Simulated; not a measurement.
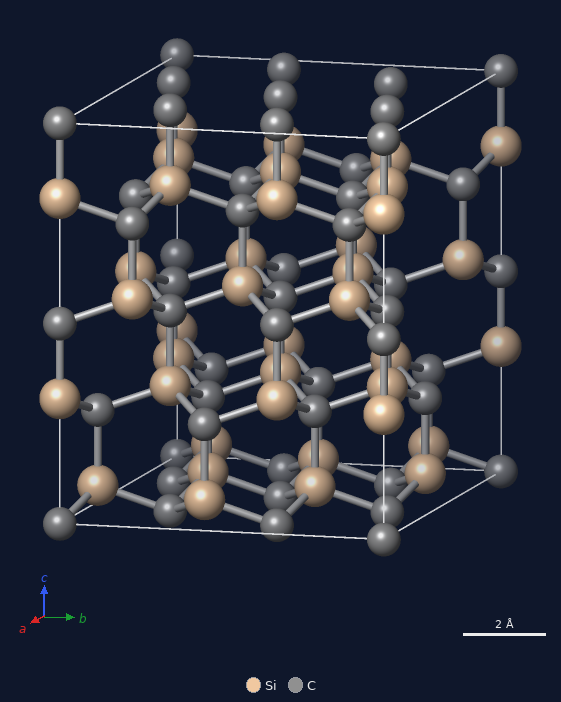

The input geometry (ball-and-stick view of the cell of the calculation, seen slightly off an axis).

# SiC: single-point calculation

- system: SiC (P6₃mc, 64 atoms in the cell)
- method: DFT, PBE, plane waves, PAW, no spin polarisation

The structure derives from a Materials Project entry. Some settings of this run were made unusual or wrong on purpose.

**The input**
```yaml
crystal:
  lattice:
    - [6.1882403601, -5.3591733668, 0.0]
    - [-6.1882403702, -5.3591733552, 0.0]
    - [0.0, 0.0, -10.1293391958]
  atoms:
    - { symbol: Si, position: [0.6666666667, 0.6666666667, 0.0621558118] }
    - { symbol: Si, position: [0.2916666667, 0.5416666667, 0.0621558118] }
    - { symbol: Si, position: [0.9166666667, 0.4166666667, 0.0621558118] }
    - { symbol: Si, position: [0.5416666667, 0.2916666667, 0.0621558118] }
    - { symbol: Si, position: [0.1666666667, 0.1666666667, 0.0621558118] }
    - { symbol: Si, position: [0.7916666667, 0.0416666667, 0.0621558118] }
    - { symbol: Si, position: [0.4166666667, 0.9166666667, 0.0621558118] }
    - { symbol: Si, position: [0.0416666667, 0.7916666667, 0.0621558118] }
    - { symbol: Si, position: [0.4583333333, 0.7083333333, 0.5621558118] }
    - { symbol: Si, position: [0.0833333333, 0.5833333333, 0.5621558118] }
    - { symbol: Si, position: [0.7083333333, 0.4583333333, 0.5621558118] }
    - { symbol: Si, position: [0.3333333333, 0.3333333333, 0.5621558118] }
    - { symbol: Si, position: [0.9583333333, 0.2083333333, 0.5621558118] }
    - { symbol: Si, position: [0.5833333333, 0.0833333333, 0.5621558118] }
    - { symbol: Si, position: [0.2083333333, 0.9583333333, 0.5621558118] }
    - { symbol: Si, position: [0.8333333333, 0.8333333333, 0.5621558118] }
    - { symbol: Si, position: [0.25, 0.75, 0.3121004438] }
    - { symbol: Si, position: [0.875, 0.625, 0.3121004438] }
    - { symbol: Si, position: [0.5, 0.5, 0.3121004438] }
    - { symbol: Si, position: [0.125, 0.375, 0.3121004438] }
    - { symbol: Si, position: [0.75, 0.25, 0.3121004438] }
    - { symbol: Si, position: [0.375, 0.125, 0.3121004438] }
    - { symbol: Si, position: [0.0, 1.0, 0.3121004438] }
    - { symbol: Si, position: [0.625, 0.875, 0.3121004438] }
    - { symbol: Si, position: [0.875, 0.625, 0.8121004438] }
    - { symbol: Si, position: [0.5, 0.5, 0.8121004438] }
    - { symbol: Si, position: [0.125, 0.375, 0.8121004438] }
    - { symbol: Si, position: [0.75, 0.25, 0.8121004438] }
    - { symbol: Si, position: [0.375, 0.125, 0.8121004438] }
    - { symbol: Si, position: [0.0, 0.0, 0.8121004438] }
    - { symbol: Si, position: [0.625, 0.875, 0.8121004438] }
    - { symbol: Si, position: [0.25, 0.75, 0.8121004438] }
    - { symbol: C, position: [0.6666666667, 0.6666666667, 0.2501925541] }
    - { symbol: C, position: [0.2916666667, 0.5416666667, 0.2501925541] }
    - { symbol: C, position: [0.9166666667, 0.4166666667, 0.2501925541] }
    - { symbol: C, position: [0.5416666667, 0.2916666667, 0.2501925541] }
    - { symbol: C, position: [0.1666666667, 0.1666666667, 0.2501925541] }
    - { symbol: C, position: [0.7916666667, 0.0416666667, 0.2501925541] }
    - { symbol: C, position: [0.4166666667, 0.9166666667, 0.2501925541] }
    - { symbol: C, position: [0.0416666667, 0.7916666667, 0.2501925541] }
    - { symbol: C, position: [0.4583333333, 0.7083333333, 0.7501925541] }
    - { symbol: C, position: [0.0833333333, 0.5833333333, 0.7501925541] }
    - { symbol: C, position: [0.7083333333, 0.4583333333, 0.7501925541] }
    - { symbol: C, position: [0.3333333333, 0.3333333333, 0.7501925541] }
    - { symbol: C, position: [0.9583333333, 0.2083333333, 0.7501925541] }
    - { symbol: C, position: [0.5833333333, 0.0833333333, 0.7501925541] }
    - { symbol: C, position: [0.2083333333, 0.9583333333, 0.7501925541] }
    - { symbol: C, position: [0.8333333333, 0.8333333333, 0.7501925541] }
    - { symbol: C, position: [0.25, 0.75, 0.4995521903] }
    - { symbol: C, position: [0.875, 0.625, 0.4995521903] }
    - { symbol: C, position: [0.5, 0.5, 0.4995521903] }
    - { symbol: C, position: [0.125, 0.375, 0.4995521903] }
    - { symbol: C, position: [0.75, 0.25, 0.4995521903] }
    - { symbol: C, position: [0.375, 0.125, 0.4995521903] }
    - { symbol: C, position: [0.0, 1.0, 0.4995521903] }
    - { symbol: C, position: [0.625, 0.875, 0.4995521903] }
    - { symbol: C, position: [0.875, 0.625, 0.9995521903] }
    - { symbol: C, position: [0.5, 0.5, 0.9995521903] }
    - { symbol: C, position: [0.125, 0.375, 0.9995521903] }
    - { symbol: C, position: [0.75, 0.25, 0.9995521903] }
    - { symbol: C, position: [0.375, 0.125, 0.9995521903] }
    - { symbol: C, position: [0.0, 0.0, 0.9995521903] }
    - { symbol: C, position: [0.625, 0.875, 0.9995521903] }
    - { symbol: C, position: [0.25, 0.75, 0.9995521903] }
basis:
  ecutwfc: 420
  xc_grid: 2
kpoints:
  mp_grid: { grid: [2, 2, 2], shift: [0.5, 0.5, 0.5] }
hamiltonian:
  xc: pbe
scf:
  occupations: { method: fermi_dirac, width: 2.0 }
  max_iter: 75
output:
  forces: true
  eigenvalues: true
  stress: true
```

Launched with:
```bash
dft run input.yaml --threads 8 --pin off --max-ram 20480MiB --backend cpu --events-out ev --progress --plain --runs-dir out
```

**Log**
```
band count auto-derived: 415 (N_el = 256.0; filled up to band 128; 192 by the electrons, moments and atoms)
Engine: dft, aarch64-unknown-linux-gnu
Pseudopotentials: kind: paw
Pseudopotential: Si, paw, valence charge 4, recommended cutoff 420 eV (normal), Si.paw
Pseudopotential: C, paw, valence charge 4, recommended cutoff 420 eV (normal), C.paw
Functional definition: PBE
  parameter kappa = 0.804
  parameter beta = 0.06672455060314922
  exchange = pbe_x(kappa = kappa, mu = beta*pi^2/3)
  correlation = pbe_c(beta = beta)
Crystal: 64 atoms, lattice volume = 671.856 Å³
Basis set: ecut = 420 eV, 13185 PW (Γ), exchange–correlation on 120×120×144 points (8 copies of the dense FFT grid, shifted against one another)
Bands: 415, of which v1, the nominal top of the filled ones, is band 128 counted from 1 (127 counted from 0)
Symmetry: 32 space group operations
Space group: P63mc (ITA 186), of the structure as read, at distance tolerance 8.8e-5 Å
k-points: 2 of 8 (time reversal used)
Non-local potential: Si, projectors of the file, l = 0: 2, l = 1: 2, l = 2: 2
Non-local potential: C, projectors of the file, l = 0: 2, l = 1: 2, l = 2: 1
PAW form: soft (Blöchl's): semilocal exchange-correlation on the pseudo side does not see the compensation charge
PAW one-centre angular grid: Si, 110 points (default); XC on 64 Gauss nodes
PAW one-centre angular grid: C, 110 points (default); XC on 64 Gauss nodes
Initial density: superposition of atomic densities (neutral atoms: chi_scale 0, normalization atom), corrected by the library's trained network
Initial wavefunctions: pseudopotential atomic-orbital guess
Functional: x = pbe(κ = 0.804, μ = 0.2195149727645171), c = pbe(β = 0.06672455060314922)
SCF iter   1: F=—  HF=-28467.879405 eV  |F-HF|=—  |Δ(HF+E_count)|=         —  Δρ=2.79e-2  dr2=6.92e0  ethr=1.77e-3  ⟨swp⟩=11.5  Hψ=5333  notcnv=0
preconditioner: auto → Kerker (q_TF=auto, 2.323 Å⁻¹)  [metal: Δε(μ)=2.928 eV  Ē_g=19.656 eV  σ=2.000 eV  W_gap=0.35  n_scr=128 (ndim 8)  ℏωp=22.9 eV  f_vac=0.000  D(μ)=15.25/eV (n_scr^D=98)]
SCF iter   2: F=—  HF=-28466.802717 eV  |F-HF|=—  |Δ(HF+E_count)|=    1.08e0  Δρ=1.71e-2  dr2=2.66e0  ethr=1.77e-3  ⟨swp⟩=1.0  Hψ=956  notcnv=0
SCF iter   3: F=—  HF=-28466.173645 eV  |F-HF|=—  |Δ(HF+E_count)|=   6.29e-1  Δρ=2.05e-3  dr2=2.44e-2  ethr=1.04e-3  ⟨swp⟩=2.0  Hψ=1035  notcnv=0
SCF iter   4: F=—  HF=-28466.179647 eV  |F-HF|=—  |Δ(HF+E_count)|=   6.00e-3  Δρ=3.37e-4  dr2=8.29e-4  ethr=9.52e-6  ⟨swp⟩=2.0  Hψ=1556  notcnv=0
SCF iter   5: F=—  HF=-28466.179935 eV  |F-HF|=—  |Δ(HF+E_count)|=   2.88e-4  Δρ=8.49e-5  dr2=4.60e-5  ethr=3.24e-7  ⟨swp⟩=2.5  Hψ=1134  notcnv=0
SCF iter   6: F=—  HF=-28466.180222 eV  |F-HF|=—  |Δ(HF+E_count)|=   2.87e-4  Δρ=1.35e-5  dr2=1.80e-6  ethr=1.80e-8  ⟨swp⟩=2.0  Hψ=1045  notcnv=0
SCF iter   7: F=-28466.180223 eV  HF=-28466.180223 eV  |F-HF|=2.90e-8  |Δ(HF+E_count)|=   3.51e-7  Δρ=2.77e-6  dr2=9.10e-8  ethr=3.91e-11  ⟨swp⟩=9.0  Hψ=3303  notcnv=0
SCF 1 converged in 7 iterations: F = -28466.180223 eV  dr2 = 9.10e-8
  greatest PAW one-centre occupation: 0.662 electrons in one spin orbital (limit 2), on the C atom at site 63 (counted from 0), in its partial waves of l = 0
```

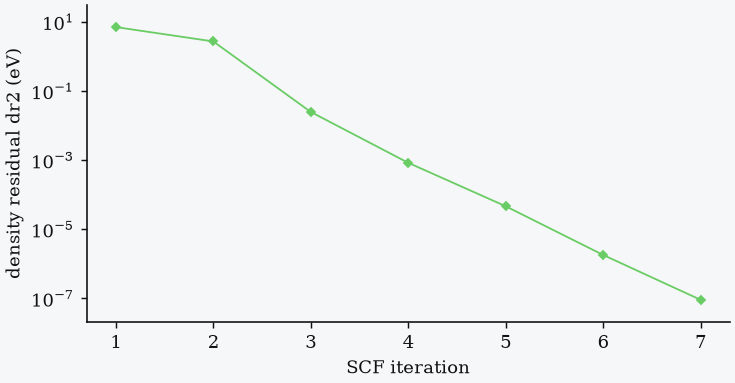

Convergence of the self-consistent field: density residual dr2 against the SCF iteration. The residual falls at every step.

```
SCF converged after 7 iterations
Free energy (F): -28466.180223 eV
Harris-Foulkes:  -28466.180223 eV  (|F-HF|=2.90e-8)
Internal energy: -28250.477478 eV  (E = F + TS)
E sigma→0 (E₀):  -28358.328851 eV
Entropy (-TS):   -215.702744 eV (-3370.355 meV/atom)
Fermi energy:    10.672519 eV
--- Per-component energies (eV) ---
  E_band       = 952.946089
  E_kinetic    = 4389.621717
  E_local      = -3286.057854  (includes V_loc(G=0)·N_el)
  E_nonlocal   = 1676.609634
  E_hartree    = 964.255257
  E_xc         = -3354.734544
  E_vxc        = -3471.585867  (∫ρ·V_xc dr)
  E_paw        = -19577.807284  (= ΣΔE_a)
  E_vpaw       = -284.158362  (= ΣTr[D̂ρ^β])
  E_aug_tail   = 0.000366  (compensation charges beyond the density's cutoff)
  E_ewald      = -9062.364770
  E_smearing   = -215.702744  (= −TS)
  E_closure    = -0.000000  (closes the sum)
  Σ components = -28466.180223   (vs F -28466.180223, Δ=0.00e0)
--- Forces (eV/Å), atoms counted from 1 ---
  atom   1  Si     0.00000000     0.00014068    -0.03357036
  atom   2  Si     0.00000000     0.00014068    -0.03357036
  atom   3  Si     0.00000000     0.00014068    -0.03357036
  atom   4  Si     0.00000000     0.00014068    -0.03357036
  atom   5  Si     0.00000000     0.00014068    -0.03357036
  atom   6  Si     0.00000000     0.00014068    -0.03357036
  atom   7  Si     0.00000000     0.00014068    -0.03357036
  atom   8  Si     0.00000000     0.00014068    -0.03357036
  atom   9  Si    -0.00000000    -0.00014068    -0.03357036
  atom  10  Si    -0.00000000    -0.00014068    -0.03357036
  atom  11  Si    -0.00000000    -0.00014068    -0.03357036
  atom  12  Si    -0.00000000    -0.00014068    -0.03357036
  atom  13  Si    -0.00000000    -0.00014068    -0.03357036
  atom  14  Si    -0.00000000    -0.00014068    -0.03357036
  atom  15  Si    -0.00000000    -0.00014068    -0.03357036
  atom  16  Si    -0.00000000    -0.00014068    -0.03357036
  atom  17  Si    -0.00000000    -0.00011067    -0.20814824
  atom  18  Si    -0.00000000    -0.00011067    -0.20814824
  atom  19  Si    -0.00000000    -0.00011067    -0.20814824
  atom  20  Si    -0.00000000    -0.00011067    -0.20814824
  atom  21  Si    -0.00000000    -0.00011067    -0.20814824
  atom  22  Si    -0.00000000    -0.00011067    -0.20814824
  atom  23  Si    -0.00000000    -0.00011067    -0.20814824
  atom  24  Si    -0.00000000    -0.00011067    -0.20814824
  atom  25  Si     0.00000000     0.00011067    -0.20814824
  atom  26  Si     0.00000000     0.00011067    -0.20814824
  atom  27  Si     0.00000000     0.00011067    -0.20814824
  atom  28  Si     0.00000000     0.00011067    -0.20814824
  atom  29  Si     0.00000000     0.00011067    -0.20814824
  atom  30  Si     0.00000000     0.00011067    -0.20814824
  atom  31  Si     0.00000000     0.00011067    -0.20814824
  atom  32  Si     0.00000000     0.00011067    -0.20814824
  atom  33  C      0.00000000     0.00009808     0.16777437
  atom  34  C      0.00000000     0.00009808     0.16777437
  atom  35  C      0.00000000     0.00009808     0.16777437
  atom  36  C      0.00000000     0.00009808     0.16777437
  atom  37  C      0.00000000     0.00009808     0.16777437
  atom  38  C      0.00000000     0.00009808     0.16777437
  atom  39  C      0.00000000     0.00009808     0.16777437
  atom  40  C      0.00000000     0.00009808     0.16777437
  atom  41  C     -0.00000000    -0.00009808     0.16777437
  atom  42  C     -0.00000000    -0.00009808     0.16777437
  atom  43  C     -0.00000000    -0.00009808     0.16777437
  atom  44  C     -0.00000000    -0.00009808     0.16777437
  atom  45  C     -0.00000000    -0.00009808     0.16777437
  atom  46  C     -0.00000000    -0.00009808     0.16777437
  atom  47  C     -0.00000000    -0.00009808     0.16777437
  atom  48  C     -0.00000000    -0.00009808     0.16777437
  atom  49  C      0.00000000     0.00015165     0.07396325
  atom  50  C      0.00000000     0.00015165     0.07396325
  atom  51  C      0.00000000     0.00015165     0.07396325
  atom  52  C      0.00000000     0.00015165     0.07396325
  atom  53  C      0.00000000     0.00015165     0.07396325
  atom  54  C      0.00000000     0.00015165     0.07396325
  atom  55  C      0.00000000     0.00015165     0.07396325
  atom  56  C      0.00000000     0.00015165     0.07396325
  atom  57  C     -0.00000000    -0.00015165     0.07396325
  atom  58  C     -0.00000000    -0.00015165     0.07396325
  atom  59  C     -0.00000000    -0.00015165     0.07396325
  atom  60  C     -0.00000000    -0.00015165     0.07396325
  atom  61  C     -0.00000000    -0.00015165     0.07396325
  atom  62  C     -0.00000000    -0.00015165     0.07396325
  atom  63  C     -0.00000000    -0.00015165     0.07396325
  atom  64  C     -0.00000000    -0.00015165     0.07396325
  max |Σ_I F_I| component: 3.04e-4 eV/Å
--- Stress (GPa, compression-positive) ---
       21.495841      -0.000000      -0.000000
       -0.000000      21.489956       0.000000
       -0.000000       0.000000      21.667852
  P = ⅓ Tr σ = 21.5512 GPa (215.512 kbar)
--- Band table (eV) ---
  k-point 0: bands = ["-5.8793", "-5.2934", "-5.1047", "-5.1047", "-4.5354", "-4.5354", "-4.1839", "-3.9072", "-3.4673", "-3.4673", ... 205 levels left out ..., "18.5290", "18.7623", "18.7682", "18.8510", "18.8510", "18.9974", "18.9974", "19.2017", "19.2017", "19.2441", "19.2441", "19.3967", "19.3967", "19.5266", "19.5266", "19.6823", "19.6823", "19.6986", "19.7131", "19.7131", "19.7498", "19.8863", "19.8863", "19.9557", "19.9557", "20.0001", "20.0001", "20.1503", "20.1503",
      "20.2452", "20.2452", "20.4420", "20.5266", "20.5375", "20.8982", "20.9335", "20.9335", "21.1243", "21.1243", "21.1546", "21.3454", "21.3454", "21.4878", "21.4878", "21.7300", "21.7300", "21.8184", "21.8184", "21.8399", "21.8399", "21.8421", "21.8431", "21.8693", "22.4457", "22.4457", "22.4920", "22.5491", "22.5802", "22.5802", "22.6046", "22.6046", "22.6233", "22.6233", "22.6540", "22.6540", "23.1668", "23.1668", "23.2015", "23.2015",
      "23.2660", "23.2660", "23.5024", "23.5141", "23.6591", "23.8267", "23.8267", "23.9065", "23.9065", "24.2701", "24.3989", "24.4614", "24.5001", "24.7169", "24.7169", "24.9600", "24.9600", "25.2534", "25.2534", "25.4442", "25.5422", "25.7753", "25.7753", "25.8328", "25.8348", "25.8348", "25.9211", "25.9211", "25.9642", "25.9810", "25.9810", "26.0482", "26.0482", "26.2677", "26.3185", "26.4488", "26.4488", "26.6992", "26.6992", "26.8571",
      "27.1304", "27.1304", "27.1627", "27.1627", "27.2588", "27.3835", "27.3835", "27.3981", "27.6199", "27.7947", "27.8870", "27.8870", "27.9543", "28.1575", "28.1575", "28.6276", "28.6867", "28.6867", "28.8883", "28.8883", "29.0252", "29.0252", "29.3135", "29.3135", "29.4325", "29.4877", "29.4877", "29.5268", "29.6307", "29.6307", "29.6971", "29.7881", "29.7881", "29.9721", "29.9721", "30.0610", "30.0610", "30.1810", "30.1810", "30.2190",
      "30.2190", "30.2222", "30.2222", "30.3187", "30.3187", "30.4374", "30.4374", "30.4565", "30.4565", "30.4648", "30.6108", "30.6532", "30.6532", "30.8141", "30.8141", "30.8397", "30.8443", "30.8443", "30.8746", "31.2347", "31.2347", "31.2686", "31.3863", "31.4677", "31.4947", "31.4947", "31.6289", "31.7281", "31.7281", "31.8121", "31.8121", "31.8376", "31.9115", "31.9115", "32.2544", "32.2544", "32.2671", "32.4031", "32.4168", "32.6458",
      "32.6458", "32.6559", "32.6559", "32.7690", "32.7690", "32.9221", "32.9221", "33.0114", "33.0114", "33.0479", "33.0484"]
  k-point 1: bands = ["-5.9451", "-5.3581", "-4.9153", "-4.9153", "-4.4225", "-4.3509", "-4.3509", "-4.2458", "-3.8744", "-3.5305", ... 205 levels left out ..., "18.4848", "18.7348", "18.7348", "18.8126", "18.8459", "18.9888", "18.9999", "18.9999", "19.0753", "19.1247", "19.1353", "19.2712", "19.2712", "19.2911", "19.6955", "19.7015", "19.7479", "19.7479", "19.8199", "19.8199", "19.8733", "19.9166", "20.0760", "20.0760", "20.1921", "20.2262", "20.3831", "20.5342", "20.5887",
      "20.5887", "20.7331", "20.7670", "20.7670", "20.9705", "20.9705", "20.9905", "21.0067", "21.0572", "21.1974", "21.3067", "21.3491", "21.4160", "21.4160", "21.6038", "21.6038", "21.6847", "21.6847", "21.9425", "22.0088", "22.0666", "22.0666", "22.1523", "22.1699", "22.1764", "22.2509", "22.2933", "22.3492", "22.3556", "22.3556", "22.3759", "22.4852", "22.4852", "22.6196", "22.7492", "22.7492", "22.7636", "22.7787", "23.4056", "23.4056",
      "23.6346", "23.6533", "23.7533", "23.8207", "23.8207", "23.9160", "23.9160", "24.0240", "24.3414", "24.4501", "24.4875", "24.4875", "24.7824", "24.7948", "24.9497", "24.9553", "25.0136", "25.0136", "25.0284", "25.0920", "25.0961", "25.3595", "25.3595", "25.4118", "25.4118", "25.6597", "25.7142", "25.7142", "25.7587", "25.8191", "26.0003", "26.0992", "26.1744", "26.1744", "26.3037", "26.4522", "26.4522", "26.4687", "26.5951", "26.6103",
      "26.7652", "26.7652", "27.0819", "27.1869", "27.3851", "27.3851", "27.4438", "27.5138", "27.5269", "27.5269", "27.6536", "27.9311", "28.0169", "28.0169", "28.0927", "28.2331", "28.2331", "28.5465", "28.8942", "28.8942", "28.9119", "29.0104", "29.0680", "29.2089", "29.3893", "29.4253", "29.6739", "29.6739", "29.7729", "29.7729", "29.9277", "29.9304", "29.9304", "29.9831", "30.1132", "30.1132", "30.2434", "30.3192", "30.3192", "30.3206",
      "30.4038", "30.4038", "30.4063", "30.4761", "30.4776", "30.6216", "30.6989", "30.6989", "30.7015", "30.7804", "30.7804", "30.8992", "30.9502", "30.9674", "30.9695", "30.9695", "31.0377", "31.1523", "31.1523", "31.1948", "31.2605", "31.4147", "31.6731", "31.6775", "31.6775", "31.8203", "31.8203", "31.9028", "31.9152", "31.9320", "31.9548", "31.9548", "32.1203", "32.1203", "32.1336", "32.1503", "32.1946", "32.1946", "32.2623", "32.4119",
      "32.4327", "32.4327", "32.4981", "32.4981", "32.9036", "32.9093", "32.9779", "32.9817", "33.0715", "33.0715", "33.1690"]
```

**Outcome**

| quantity | value |
| --- | --- |
| outcome | converged |
| space group (tolerance 0.01 Å) | P6₃mc (186) |
| electrons treated | 256 |
| free energy | −28466.1802 eV |
| Fermi energy | 10.673 eV |
| gap on the k-point mesh | 3.25 eV |
| pressure | 21.55 GPa |
| largest force (length of the vector) | 0.208 eV/Å |
| hardware | 8 threads of Arm Neoverse V2, 128 GiB of memory available, shared host |
| wall time | 16 s (CPU time 2 min) |
| peak memory | 3 GiB |

**Diagnosis**

This input holds a deliberate fault: a smearing of electronvolts (`scf.occupations`). So wide a smearing fills empty bands and washes out gaps and moments. The program still converged; that alone doesn't make its numbers results for the intended system.
